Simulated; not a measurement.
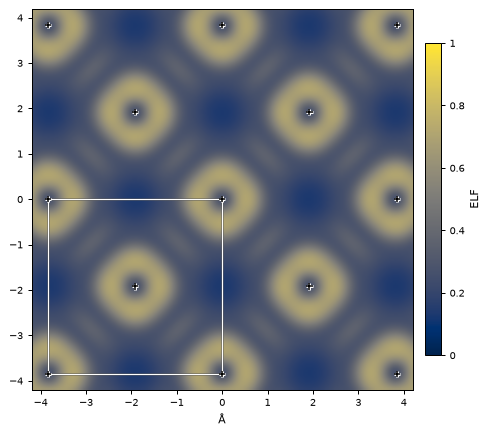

The ELF on a plane through atoms (crosses mark nuclei in the plane).

Method: DFT r2SCAN, scalar-relativistic, plane waves, PAW.

Candidates:
A. MoSe$_{2}$, a = 3.29 Å, b = 3.29 Å, c = 25.41 Å, α = 90.00°, β = 90.00°, γ = 120.00°. Computed without spin polarisation.
B. Ga$_{2}$O$_{3}$, a = 12.26 Å, b = 3.04 Å, c = 5.81 Å, α = 90.00°, β = 103.81°, γ = 90.00°. Space group C2/m.
C. Ir, a = 3.84 Å, b = 3.84 Å, c = 3.84 Å, α = 90.00°, β = 90.00°, γ = 90.00°. Space group Fm-3m; computed without spin polarisation.

Which system is this?

Candidate C: Ir on the (010) plane of the conventional cell, which holds Ir. Ir–Ir (2.72 Å): the ELF is about 0.35 at the midpoint; no localised pair shows between them.

Time and hardware: 3 timed runs behind this needed 18 to 93 s of wall time each, on 2 to 4 threads of Intel Xeon Platinum 8375C (Ice Lake). The hosts were shared, so the times are rough. The program was a development build.
